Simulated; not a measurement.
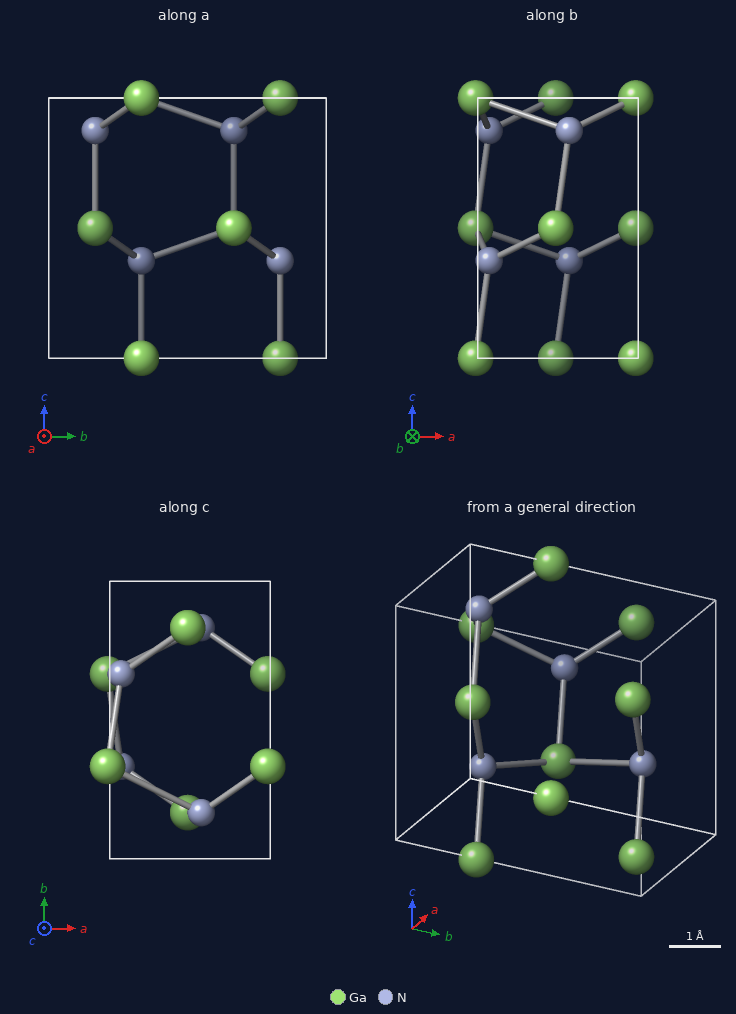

The figure gives a ball-and-stick picture of the atoms, viewed along the a axis, along the b axis, along the c axis and from a general direction. Lines trace the edges of the conventional unit cell.

Unit-cell dimensions: a = 3.18 Å, b = 5.51 Å, c = 5.17 Å, α = 90.00°, β = 90.00°, γ = 90.00°.

Work out the formula from the picture.

Answer. GaN. The cell holds 4 Ga, 4 N, counting shared atoms by their share.

What lattice type does the structure have?

Answer. Base-centred monoclinic.

Identify the space group.

Answer. Cc (No. 9), with Ga on 4a and N on 4a.

The model was built from a structure as deposited in the Crystallography Open Database. The cell was then strained or its atoms displaced on purpose. It went into a calculation with the program.

At this level of theory the cell isn't at rest (compressed, at 15 GPa and force components up to 3.9 eV/Å), so its distances can differ from those at equilibrium, the more so the softer the solid.

Cost: the PBE single point behind this (4 atoms in its input) took 8.4 s of wall time on 2 threads of Arm Neoverse V2, with a peak memory of 0.5 GiB. The host was shared with other jobs. The program was a development build.
